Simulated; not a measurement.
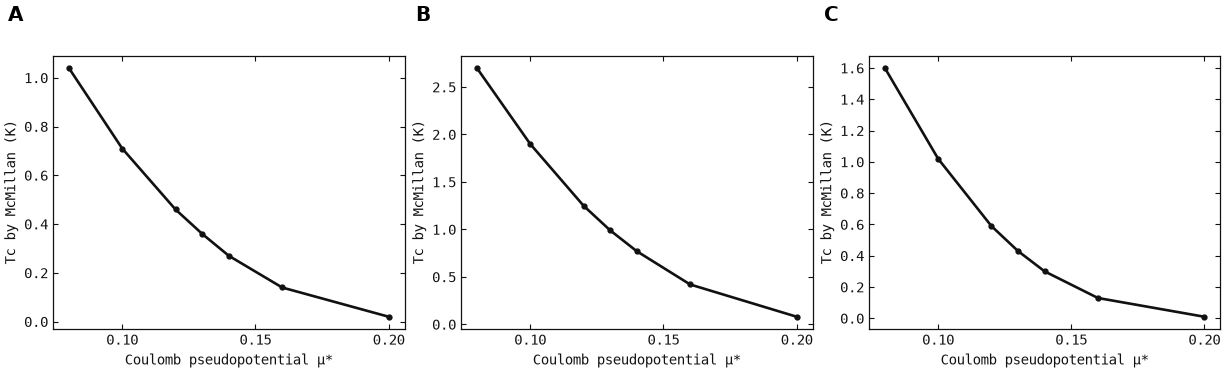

Each panel shows the Tc by McMillan against Coulomb pseudopotential μ* for one of these solids: InPd, Pm-3m (No. 221), 17.1 Å³/atom; Mo, Im-3m (No. 229), 15.3 Å³/atom; Ti₂Cd, I4/mmm (No. 139), 17.6 Å³/atom.

Calculation: plane-wave density functional theory, PAW datasets, Methfessel-Paxton smearing 0.2 eV: electron-phonon coupling from a displaced supercell and closed forms of the transition temperature against the Coulomb pseudopotential; spin fluctuations left out. Level: PBEsol, no spin polarisation.

Q: Which panel belongs to which solid?

A: A is InPd (Tc by McMillan from 0.02 K to 1.04 K); B is Mo (Tc by McMillan from 0.08 K to 2.70 K); C is Ti₂Cd (Tc by McMillan from 0.01 K to 1.60 K).

For InPd, limits of the calculation: no spin-orbit coupling, which matters for these elements; not converged in the fine mesh; small supercell, couplings not converged in it.

For Mo, limits of the calculation: not converged in the fine mesh; small supercell, couplings not converged in it.

For Ti₂Cd, limits of the calculation: not converged in the fine mesh; small supercell, couplings not converged in it.

Run times: 3 timed runs behind this (PBEsol phonon) took 43 s to 27 min of wall time each, on 8 threads of various Arm Neoverse and Intel Xeon processors. Launch command: `dft run input.yaml --threads 8 --pin off --max-ram 15360MiB --backend cpu --events-out ev --progress --plain --runs-dir out`. The hosts were shared with other jobs. The program was a development build.
